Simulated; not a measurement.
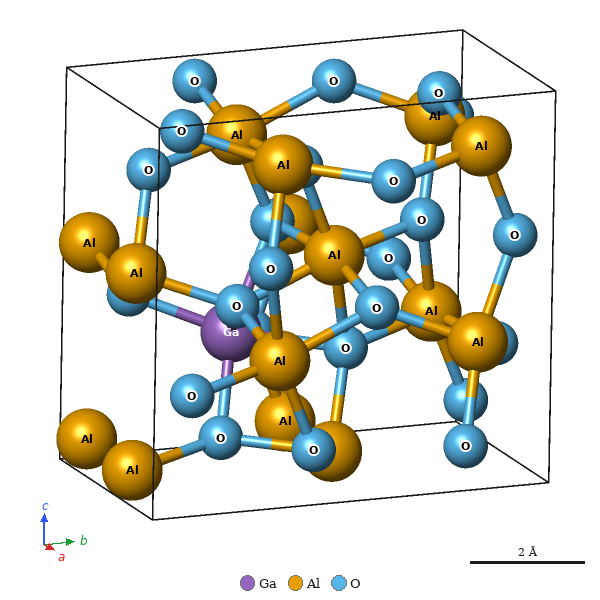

The structure above is drawn in ball-and-stick style and viewed slightly off an axis. Lines trace the edges of the supercell. The host is Al2O3, in a cell of 40 sites, and the cell is neutral.

Q: Which defect is modelled here, and what are its neighbours?

A: Gallium on an aluminium site (a substitutional impurity). It is bonded to six O in a distorted octahedral arrangement at about 1.9 to 2.1 Å.

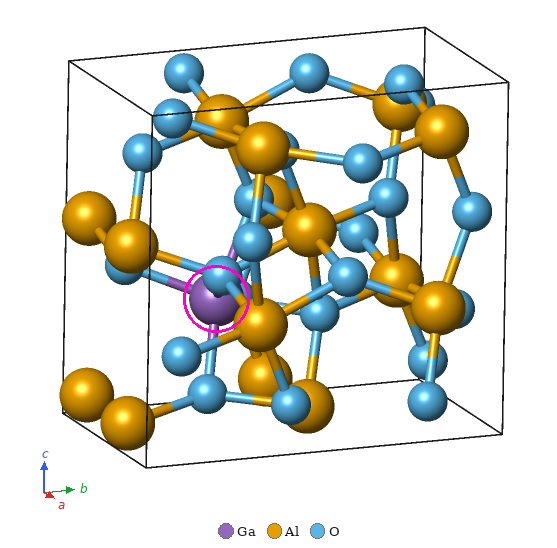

The same cell with a ring at the defect's site.

The atoms were relaxed in the host's cell with DFT PBE, scalar-relativistic, plane waves, PAW.

Timing: the PBE relaxation behind this (40 atoms in its input) took 15 s on 8 threads of Arm Neoverse V1, with a peak memory of 0.82 GiB. The machine was shared, so the time is rough. The program was a development build.
